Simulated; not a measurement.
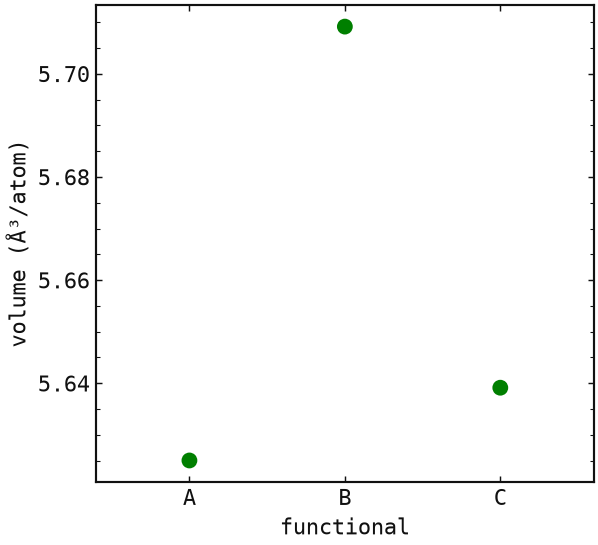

Plotted: volume by functional for C, space group P6_3/mmc (No. 194). The labels are replaced by letters. In alphabetical order the cases are: PBE; PBE+D3(BJ); PBEsol.

Cell as given: a = 2.522 Å, b = 2.522 Å, c = 4.119 Å, α = 90.00°, β = 90.00°, γ = 120.00°; 4 atoms.

Calculation: volume and cell lengths of one structure relaxed by several density functionals; plane waves with PAW datasets, Γ-centred k mesh. All runs: no spin polarisation.

occupations Gaussian; smearing width 0.02 eV.

The space group named is that of the starting cell.

> Which letter stands for which functional?

A: PBEsol (5.63 Å³/atom); B: PBE (5.71 Å³/atom); C: PBE+D3(BJ) (5.64 Å³/atom).

Run times: 3 of the runs behind this (inputs of 4 atoms) took 4.7 to 5.2 s of wall time each, on one thread of AMD EPYC 9R14 (Zen 4). The hosts were shared, and the program was a development build.
